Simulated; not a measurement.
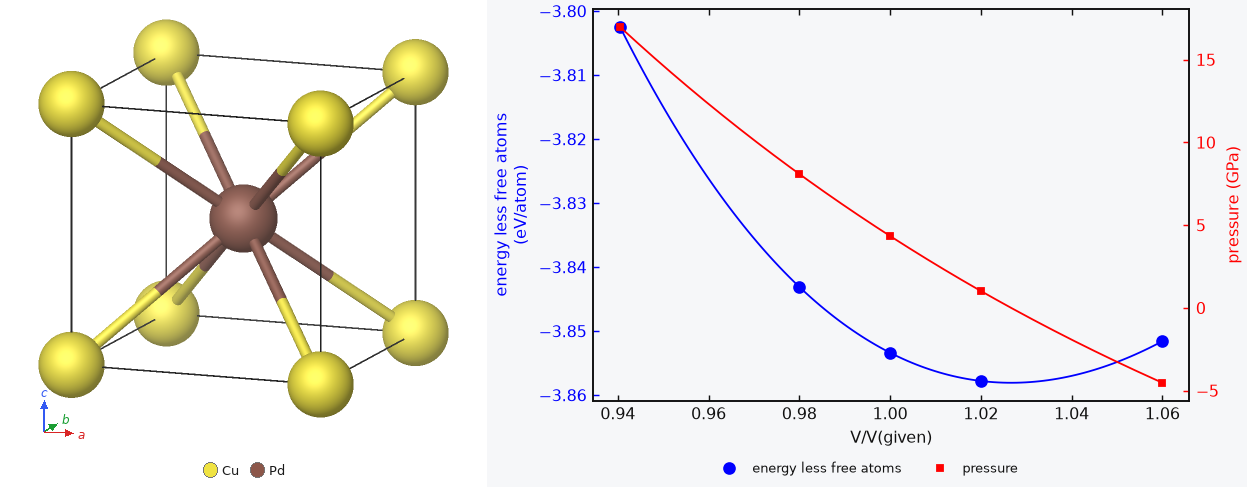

Method: periodic Kohn-Sham DFT of a crystal at fixed atoms, scaled to the stated factor times the given cell; pressure positive in compression, energy less spherical unpolarised free atoms. Level: PBE.

method all-electron LAPW; relativity scalar; k mesh 14×14×14; occupations Fermi–Dirac; smearing width 0.05 eV; basis error target 0.25 (meV/atom); nucleus Gaussian.

Cell as given: a = 2.988 Å, b = 2.988 Å, c = 2.988 Å, α = 90.00°, β = 90.00°, γ = 90.00°; 2 atoms.

Energy less free atoms and pressure against V/V(given) for CuPd, space group Pm-3m (No. 221). The conventional cell is drawn beside the plot.

V(given) is 13.34 Å³/atom.

A third-order Birch–Murnaghan fit gives V0 = 13.69 Å³/atom, B0 = 154 GPa and B′ = 5.2. The energy less free atoms is −3.8025 eV/atom at V/V(given) 0.941 and −3.8516 eV/atom at 1.060; the lowest computed point is at V/V(given) 1.020 (−3.8578 eV/atom). The pressure falls from 17.0 GPa at V/V(given) 0.941 to −4.5 GPa at 1.060, and changes sign near 1.027.

Run times: 5 timed runs behind this (inputs of 2 atoms) took 52 to 60 s of wall time each (median 52 s), on one thread (processor not recorded). The program was a development build.
